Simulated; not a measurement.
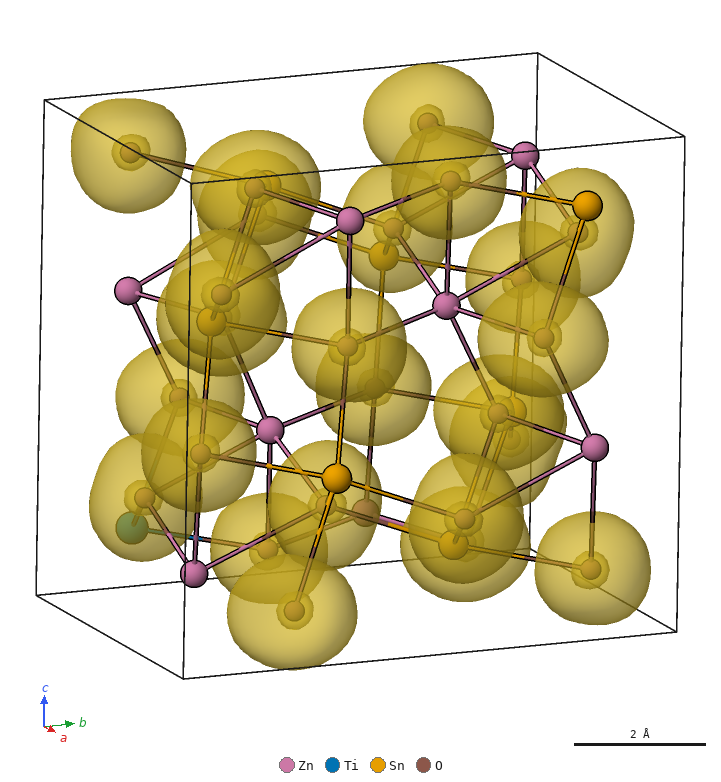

*TiZn8Sn7O24 (cell with a defect). Isosurface of the electron localisation function at 0.6 (yellow), seen slightly off an axis. Only the valence region is drawn (cores and ρ < 0.01 e/Å³ removed). Sticks mark near contacts.*

The program warned that a starting moment wasn't kept; spin-polarised, but the moments vanished.

The calculation used an electronic-structure code, DFT PBE, scalar-relativistic, plane waves, PAW.

In a PAW calculation such maps are meaningful between the atoms, not at the nuclei.

Input

```
crystal:
  lattice:
    - [5.3716179649, -3.101305078, 4.7593783821]
    - [0.0, 6.202610156, 4.7593783821]
    - [-5.3716179649, -3.101305078, 4.7593783821]
  atoms:
    - { symbol: Zn, position: [0.3663585566, 0.3663585566, 0.3663585566] }
    - { symbol: Zn, position: [0.8663585566, 0.3663585566, 0.8663585566] }
    - { symbol: Zn, position: [0.3663585566, 0.8663585566, 0.8663585566] }
    - { symbol: Zn, position: [0.8663585566, 0.8663585566, 0.3663585566] }
    - { symbol: Zn, position: [0.6336414434, 0.6336414434, 0.6336414434] }
    - { symbol: Zn, position: [0.1336414434, 0.6336414434, 0.1336414434] }
    - { symbol: Zn, position: [0.6336414434, 0.1336414434, 0.1336414434] }
    - { symbol: Zn, position: [0.1336414434, 0.1336414434, 0.6336414434] }
    - { symbol: Ti, position: [0.161553727, 0.1525592164, 0.1532873231], spin: 2.0 }
    - { symbol: Sn, position: [0.6501688644, 0.1501688644, 0.6501688644] }
    - { symbol: Sn, position: [0.1501688644, 0.6501688644, 0.6501688644] }
    - { symbol: Sn, position: [0.6501688644, 0.6501688644, 0.1501688644] }
    - { symbol: Sn, position: [0.8498311356, 0.8498311356, 0.8498311356] }
    - { symbol: Sn, position: [0.3498311356, 0.8498311356, 0.3498311356] }
    - { symbol: Sn, position: [0.8498311356, 0.3498311356, 0.3498311356] }
    - { symbol: Sn, position: [0.3498311356, 0.3498311356, 0.8498311356] }
    - { symbol: O, position: [0.405164924, 0.2480100168, 0.6026243527] }
    - { symbol: O, position: [0.9129862507, 0.2536058177, 0.0934873689] }
    - { symbol: O, position: [0.405164924, 0.7480100168, 0.1026243527] }
    - { symbol: O, position: [0.905164924, 0.7480100168, 0.6026243527] }
    - { symbol: O, position: [0.6026243527, 0.405164924, 0.2480100168] }
    - { symbol: O, position: [0.1026243527, 0.405164924, 0.7480100168] }
    - { symbol: O, position: [0.6026243527, 0.905164924, 0.7480100168] }
    - { symbol: O, position: [0.105682805, 0.9041868564, 0.2470222795] }
    - { symbol: O, position: [0.2480100168, 0.6026243527, 0.405164924] }
    - { symbol: O, position: [0.7480100168, 0.6026243527, 0.905164924] }
    - { symbol: O, position: [0.2469852327, 0.0996575147, 0.9000160763] }
    - { symbol: O, position: [0.7480100168, 0.1026243527, 0.405164924] }
    - { symbol: O, position: [0.594835076, 0.7519899832, 0.3973756473] }
    - { symbol: O, position: [0.094835076, 0.7519899832, 0.8973756473] }
    - { symbol: O, position: [0.594835076, 0.2519899832, 0.8973756473] }
    - { symbol: O, position: [0.1058293156, 0.254910881, 0.3947057191] }
    - { symbol: O, position: [0.7519899832, 0.3973756473, 0.594835076] }
    - { symbol: O, position: [0.2564408472, 0.3990020384, 0.1001079698] }
    - { symbol: O, position: [0.7519899832, 0.8973756473, 0.094835076] }
    - { symbol: O, position: [0.2519899832, 0.8973756473, 0.594835076] }
    - { symbol: O, position: [0.3973756473, 0.594835076, 0.7519899832] }
    - { symbol: O, position: [0.8973756473, 0.594835076, 0.2519899832] }
    - { symbol: O, position: [0.3960429051, 0.0854485218, 0.2380906321] }
    - { symbol: O, position: [0.8973756473, 0.094835076, 0.7519899832] }
  host:
    lattice:
      - [2.6858089824, 1.550652539, 4.7593783821]
      - [-2.6858089824, 1.550652539, 4.7593783821]
      - [0.0, -3.101305078, 4.7593783821]
    atoms:
      - { symbol: Zn, position: [0.3663585566, 0.3663585566, 0.3663585566] }
      - { symbol: Zn, position: [0.6336414434, 0.6336414434, 0.6336414434] }
      - { symbol: Sn, position: [0.1501688644, 0.1501688644, 0.1501688644] }
      - { symbol: Sn, position: [0.8498311356, 0.8498311356, 0.8498311356] }
      - { symbol: O, position: [0.0505505882, 0.4454694455, 0.7597792599] }
      - { symbol: O, position: [0.7597792599, 0.0505505882, 0.4454694455] }
      - { symbol: O, position: [0.4454694455, 0.7597792599, 0.0505505882] }
      - { symbol: O, position: [0.9494494118, 0.5545305545, 0.2402207401] }
      - { symbol: O, position: [0.5545305545, 0.2402207401, 0.9494494118] }
      - { symbol: O, position: [0.2402207401, 0.9494494118, 0.5545305545] }
basis:
  ecutwfc: 420
  xc_grid: 2
kpoints:
  mp_grid: { grid: [2, 2, 2], shift: [0.5, 0.5, 0.5] }
hamiltonian:
  xc: pbe
scf:
  occupations: { method: gaussian, width: 0.01 }
output:
  forces: true
  stress: false
  eigenvalues: true
  populations: true
  charged_corrections:
    defect_position: [0.15016886, 0.15016886, 0.15016886]
    epsilon: [[13.6391, 0.0, 0.0], [0.0, 13.6391, 0.0], [0.0, 0.0, 22.4611]]
  write_density: true
  write_potential: true
  elf: true
  volumetric_format: npy
magnetization:
  spin_polarized: true
relax:
  adjacent_minimum: "off"
  f_tol: 0.025
  max_steps: 45
```

Launched as:

```sh
dft run input.yaml --threads 4 --pin off --max-ram 10240MiB --backend cpu --events-out ev --progress --plain --runs-dir out
```

The fields are those of the run's last geometry, not of the input's.

**What do the ELF domains correspond to?**

The ELF exceeds this value in 24 regions wrapped around O (the valence shell of each), counted in one cell of 40 atoms. Regions shared between cells count once. Profiles from the grid: Ti–O (1.90 Å): the ELF peaks at about 0.85 in the valence shell of O, 0.6 Å from its nucleus, and is about 0.25 at the midpoint: no localised pair shows between them. Zn–O (2.01 Å): the ELF peaks at about 0.85 in the valence shell of O, 0.6 Å from its nucleus, and is about 0.25 at the midpoint; no localised pair shows between them.

The PBE relaxation behind this (40 atoms in its input) took 6.5 min on 4 threads of Arm Neoverse V1, with a peak memory of 2.4 GiB. The machine was shared, so the time is rough. The program was a development build.
